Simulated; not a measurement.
Given this structure:

```yaml
crystal:
  lattice:
    - [5.79100, 0.00000, 0.00000]
    - [0.00000, 6.75600, 0.00000]
    - [0.00000, 0.00000, 2.79600]
  atoms:
    - { symbol: Ir, position: [0.50000, 0.72000, 0.50000] }
    - { symbol: Ir, position: [0.50000, 0.28000, 0.50000] }
    - { symbol: V, position: [0.28000, 0.00000, 0.00000] }
    - { symbol: V, position: [0.72000, 0.00000, 0.00000] }
    - { symbol: Ir, position: [0.00000, 0.22000, 0.50000] }
    - { symbol: Ir, position: [0.00000, 0.78000, 0.50000] }
    - { symbol: V, position: [0.78000, 0.50000, 0.00000] }
    - { symbol: V, position: [0.22000, 0.50000, 0.00000] }
```

Q: Describe what this structure looks like.

A: Its composition is VIr. Space group Cmmm (No. 65), lattice base-centred orthorhombic. Atoms per cell: 8 (4 V, 4 Ir). Neighbours within bonding distance: V 11 and Ir 13. Some metal-metal contacts may not be counted.

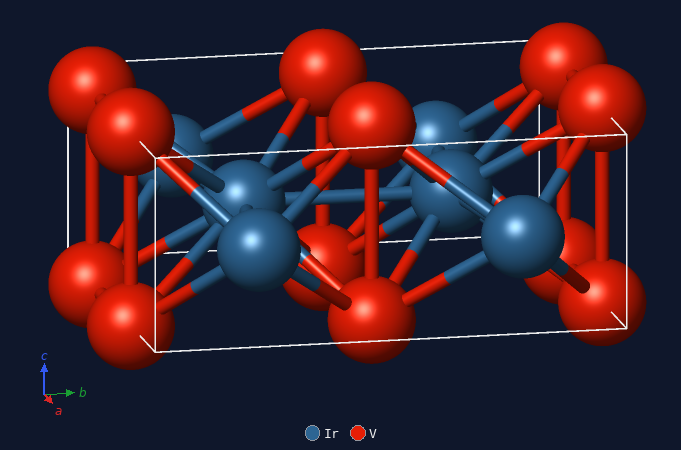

The figure gives a ball-and-stick picture of the atoms, viewed slightly off an axis. The frame is the conventional unit cell; atoms at its boundary are shown with their periodic copies. Colours: vanadium red, iridium blue.

The structure comes from a structure as deposited in the Crystallography Open Database. Earlier steps of the study may have refined or changed the cell and positions. It was the input of a calculation with the program.

At this level of theory the cell isn't at rest (compressed, at 4 GPa and forces up to 1.1 eV/Å), so its distances can differ from those at equilibrium, the more so the softer the solid.

Timing: the run behind this (4 atoms in its input) took 17 s of wall time on 2 threads (processor not recorded). The program was a development build.
